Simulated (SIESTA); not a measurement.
# MoW: 7 runs along one coordinate

System: MoW (2 atoms in the cell).
Method: Kohn-Sham DFT of a periodic cell, LDA, PseudoDojo 0.4 standard, converted to PSML, no spin polarisation (SIESTA 5.4.2).

The 7 runs differ only in the geometry, by an even scaling of the cell at fixed fractional positions. The structure derives from a Materials Project entry.

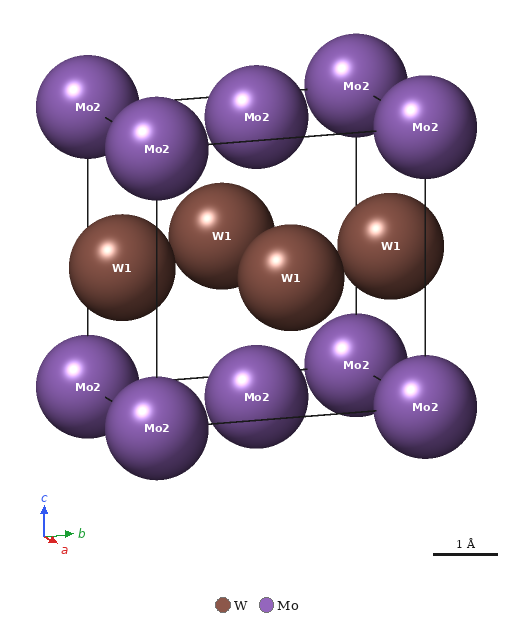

Figure 1. The structure of run 4 (spheres-only view of the cell 2 times as large as that of the calculation, set on its symmetry axes, seen slightly off an axis; atoms are numbered from 1 in the order of the input). An atom can appear more than once, as a periodic image.

### Input of run 4
```
SystemName                      MoW
SystemLabel                     MoW
NumberOfSpecies                 2
NumberOfAtoms                   2
%block ChemicalSpeciesLabel
  1  74 W
  2  42 Mo
%endblock ChemicalSpeciesLabel

LatticeConstant                 1.0 Ang
%block LatticeVectors
     1.5792827000    -2.2342993900     0.0000000000
     1.5792827000     2.2342993900     0.0000000000
     0.0000000000     0.0000000000     4.4865940400
%endblock LatticeVectors
AtomicCoordinatesFormat         Fractional
%block AtomicCoordinatesAndAtomicSpecies
     0.5000000000     0.5000000000     0.5000000000  1  W
     0.0000000000     0.0000000000     0.0000000000  2  Mo
%endblock AtomicCoordinatesAndAtomicSpecies

%block kgrid.MonkhorstPack
   10   0   0  0.0
    0  10   0  0.0
    0   0   6  0.0
%endblock kgrid.MonkhorstPack
XC.Functional                   LDA
XC.Authors                      PW92
PAO.BasisSize                   DZP
PAO.EnergyShift                 0.003 Ry
Mesh.Cutoff                     800 Ry
OccupationFunction              FD
ElectronicTemperature           0.05 eV
MaxSCFIterations                120
SCF.MustConverge                false
SCF.Mixer.Method                Pulay
SCF.Mixer.Weight                0.25
SCF.Mixer.History               8
SCF.DM.Tolerance                5.0e-05
SCF.H.Tolerance                 1.0e-03 eV
WriteForces                     true
Charge.Mulliken                 end
BandLinesScale                  ReciprocalLatticeVectors
%block BandLines
    1    0.000000   0.000000   0.000000  \Gamma
   11    0.374904   0.374904   0.000000  X
    6    0.000000   0.500000   0.000000  S
    5    0.000000   0.500000   0.500000  R
    6    0.374904   0.374904   0.500000  A
   11    0.000000   0.000000   0.500000  Z
    5    0.000000   0.000000   0.000000  \Gamma
   10   -0.500000   0.500000   0.000000  Y
    4   -0.374904   0.625096   0.000000  X1
    5   -0.374904   0.625096   0.500000  A1
    4   -0.500000   0.500000   0.500000  T
    5   -0.500000   0.500000   0.000000  Y
    1    0.000000   0.000000   0.500000  Z
   10   -0.500000   0.500000   0.500000  T
%endblock BandLines
%block PAO.Basis
  W 5
  n=5 0 2
    3.045 0.000
  n=6 0 2
    7.565 0.000
  n=5 1 2
    3.655 0.000
  n=6 1 1
    7.565
  n=5 2 2
    6.615 0.000
  Mo 5
  n=4 0 2
    3.234 0.000
  n=5 0 2
    8.826 0.000
  n=4 1 2
    3.729 0.000
  n=5 1 1
    8.826
  n=4 2 2
    6.749 0.000
%endblock PAO.Basis
```

Command:
```bash
siesta MoW.fdf > MoW.out 2>&1
```

Lattice vectors (Å) and fractional positions of run 4:
```
   1.579283   -2.234299    0.000000
   1.579283    2.234299    0.000000
   0.000000    0.000000    4.486594
W   0.500000  0.500000  0.500000
Mo  0.000000  0.000000  0.000000
```

Run 6 has the same physical settings and fractional positions; its lattice vectors (Å) are:
```
   1.600065   -2.263701    0.000000
   1.600065    2.263701    0.000000
   0.000000    0.000000    4.545635
```

### Results, with one run withheld

| run | volume per atom (Å³) | free energy per atom, from the lowest run given (meV) | pressure (GPa) |
| --- | --- | --- | --- |
| 1 | 14.881 | 20.85 | 12.68 |
| 2 | 15.198 | 3.37 | 5.18 |
| 3 | 15.515 | 0.00 | −1.63 |
| 4 | 15.831 | 9.35 | −7.73 |
| 5 | 16.148 | 30.14 | −13.17 |
| 6 | 16.465 | ? | ? |
| 7 | 16.781 | 101.24 | −22.42 |

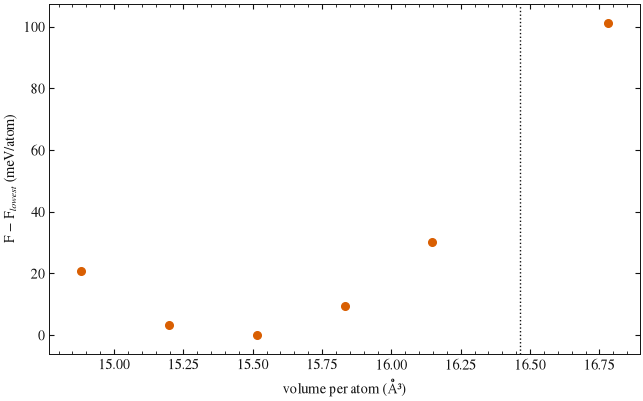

Figure 2. Free energy per atom of the runs given; the dotted line marks run 6.

Estimate the energy of run 6 from the others.

A cubic polynomial in V^(−2/3) (the Birch–Murnaghan form), fitted to the 6 runs given, misses them by at most 0.02 meV per atom. With x = V^(−2/3) − 0.15945 Å⁻², it reads F = 4.2344 − 4971.6 x + 1.3322e+06 x² + 1.1396e+06 x³ (meV per atom). At run 6 it gives 61.15 meV per atom, and the run itself gives 61.13. The slope of the fit gives a pressure −dF/dV of −18.09 GPa there, and the run prints −18.07 GPa. The fit has its minimum at 15.435 Å³ per atom, where V d²F/dV² gives 321 GPa. Cell shape and fractional positions are held, so this is the stiffness under even scaling; the relaxed bulk modulus wasn't computed.

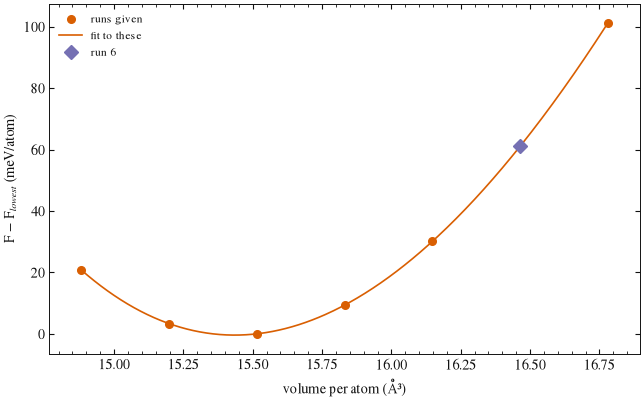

Figure 3. The fit and the withheld run.

### Some lines of the output (run 6)
```
[...]
outcell: Cell volume (Ang**3)        :     32.9292
stepf: Fermi-Dirac step function
siesta: Etot    =     -3978.463248
siesta: FreeEng =     -3978.471254
        iscf     Eharris(eV)        E_KS(eV)     FreeEng(eV)     dDmax    Ef(eV) dHmax(eV)
siesta: E_KS(eV) =            -3980.0374
siesta: E_KS - E_eggbox =     -3980.0374
siesta: Etot    =     -3980.037415
siesta: FreeEng =     -3980.048789
siesta:         Fermi =      -4.944639
siesta: Cell volume =         32.929213 Ang**3
    Orbital volume contribution        =           2.769818 eV
```

Notes: Points of doubt noted for this run: mulliken charges of long orbitals. Spin–orbit coupling is left out, which matters for W. With a small basis of atomic orbitals these values can differ much from converged plane-wave results.

Wall time of the runs with 2 atoms in the input: LDA single point (6 runs), 86 to 99 s each on one thread of Arm Neoverse V2; LDA band structure, 2 min on one thread of Intel Xeon Platinum 8375C (Ice Lake). Each time covers all that its run computed. The hosts were shared with other jobs.
